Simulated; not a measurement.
La2MgCu2. A set of calculations on one system.

Space group P4/mbm.

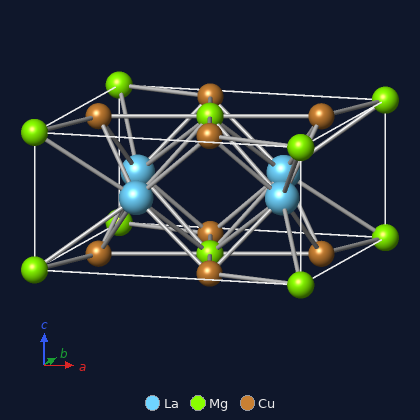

The conventional cell.

```
CELL_PARAMETERS angstrom
7.92090 0.00000 0.00000
0.00000 7.92090 0.00000
0.00000 0.00000 3.96310
ATOMIC_POSITIONS crystal
La 0.17368 0.67368 0.50000
La 0.32632 0.17368 0.50000
La 0.82632 0.32632 0.50000
La 0.67368 0.82632 0.50000
Mg 0.00000 0.00000 0.00000
Mg 0.50000 0.50000 0.00000
Cu 0.38050 0.88050 0.00000
Cu 0.11950 0.38050 0.00000
Cu 0.61950 0.11950 0.00000
Cu 0.88050 0.61950 0.00000
```

Computed with an electronic-structure code, DFT PBE, scalar-relativistic, plane waves, PAW.

Core electrons are frozen (PAW), so the maps are meaningful between the atoms, not at the nuclei.

Part 1: Bonding charge

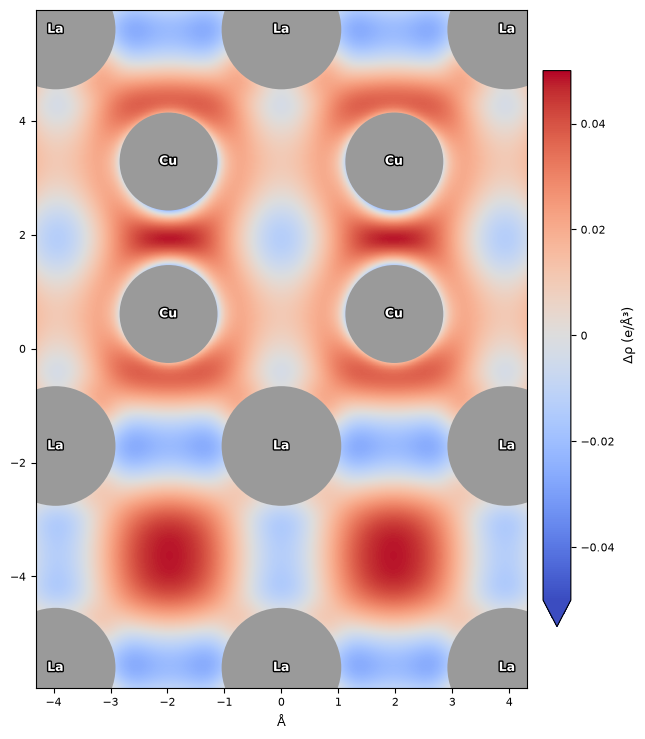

Density of the crystal less the sum of free-atom densities: a map on the (110) plane of the conventional cell, with grey discs over the atomic cores. Cores are masked to 1.0 Å (La), 0.9 Å (Mg) and 0.9 Å (Cu).

**Where does charge go when the atoms form this crystal?**

Cu–Cu (2.68 Å): Δρ is +0.05 e/Å³ at the midpoint.
Cu–La (3.05 Å): Δρ is +0.03 e/Å³ at the midpoint.
Cu–Mg (3.16 Å): Δρ is +0.02 e/Å³ at the midpoint (this contact isn't in the plane drawn).
La–Mg (3.54 Å): Δρ is about zero at the midpoint (this contact isn't in the plane drawn).
Over the whole cell, outside the masked cores, the largest gain, 0.05 e/Å³, lies 1.3 Å from a copper nucleus, and the largest loss lies at the edge of the masked core of Mg.
In all about 0.20 e an atom is rearranged against the free atoms.
Bader charges: La +1.06, Mg +0.51 and Cu −1.32 e. Among metals such charges hang on how the charge between the atoms is shared out.

Part 2: States by energy

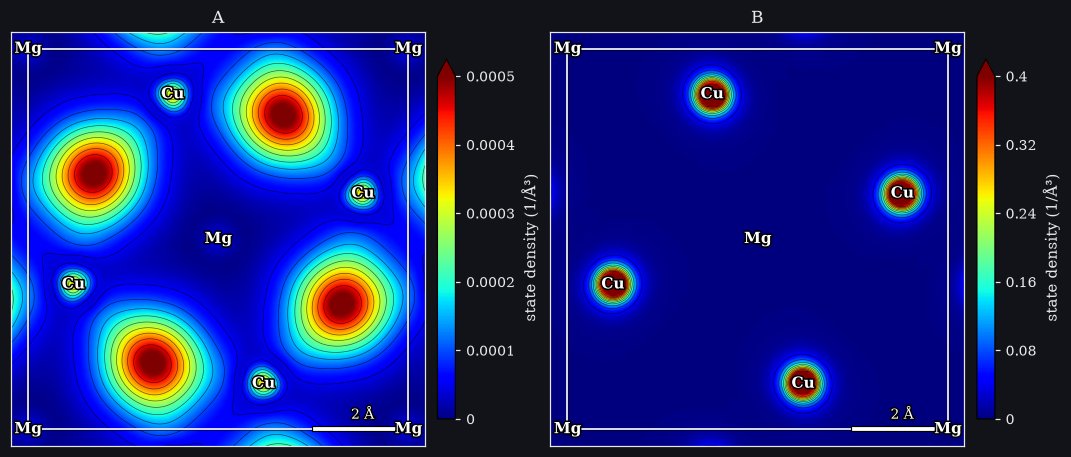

La2MgCu2: densities of the states in two energy windows, on the (001) plane of the conventional cell.

**The windows, about the Fermi level, are −16.9 to −16.2 eV and −3.8 to −1.9 eV. Which panel shows which?**

Panel A: −16.9 to −16.2 eV, a separate group of bands (semicore or deep states), mainly La 5p (over 95 %).
Panel B: −3.8 to −1.9 eV, the middle third of the occupied valence band, mainly Cu 3d (80 %) and La 5d (10 %).
The characters are Löwdin shares on a minimal set of atomic orbitals.

Part 3: Moving an atom

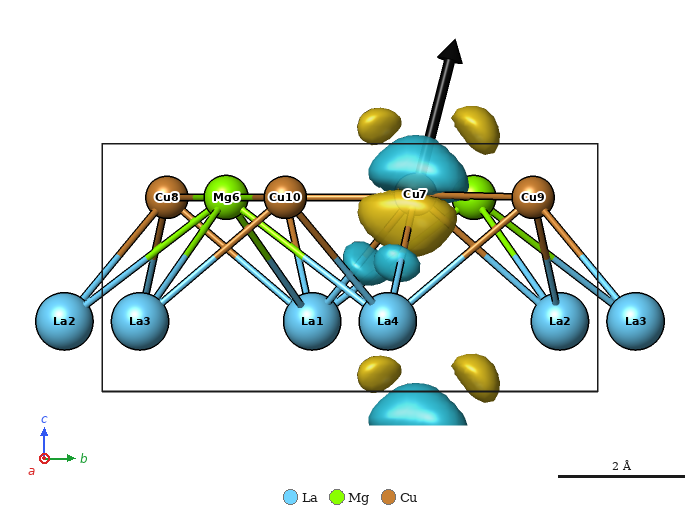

Cu7 was moved by 0.05 Å roughly along [0 0 1] in the axes of the cell drawn (arrow, not to scale). Change of the density less the rigid motion of the neutral atom's own density: yellow surfaces at +0.003 and cyan ones at −0.003 e/Å³, in the cell of the calculation (origin moved) seen along the a axis.

**How do the electrons respond beyond following the atom?**

About 0.05 e is rearranged in the cell. Outside the cores the largest gain lies at the edge of the masked core of Cu, and the largest loss lies there too, on other sides.

**How much does the computed force on the atom change?**

The force on it changes by 0.15 eV/Å along the move, against it: a stiffness of about 3 eV/Å² for this sublattice shift.

Part 4: Change of volume

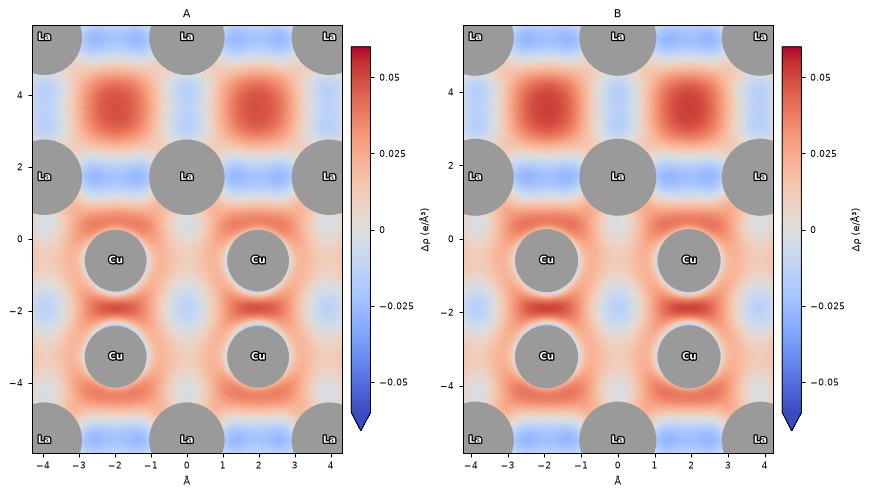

La2MgCu2: deformation density on the (11̄0) plane of the conventional cell at two volumes, with the same fractional coordinates and one colour scale. Grey discs cover the cores. Panel B has 94 % of the volume of panel A.

**What changes between the database cell and the scaled one?**

From A to B, Cu–Cu goes from 2.68 to 2.62 Å, and Δρ at its midpoint from +0.049 to +0.052 e/Å³. From A to B, Cu–La goes from 3.05 to 2.99 Å, and Δρ at its midpoint from +0.028 to +0.032 e/Å³. The pressure is 0.0 GPa in A and 3.5 GPa in B. The rearranged charge is 0.20 e an atom in A and 0.20 e in B.

Part 5: Putting it together

The two pressures give a mean stiffness −ΔP/Δln V of about 58 GPa over this range, with the atoms held at their fractional positions.

Run times: 96 s (base cell), 81 s (state densities), 3.9 min (moved atom) and 100 s (scaled cell), on 2 threads of Arm Neoverse N1 (shared host).
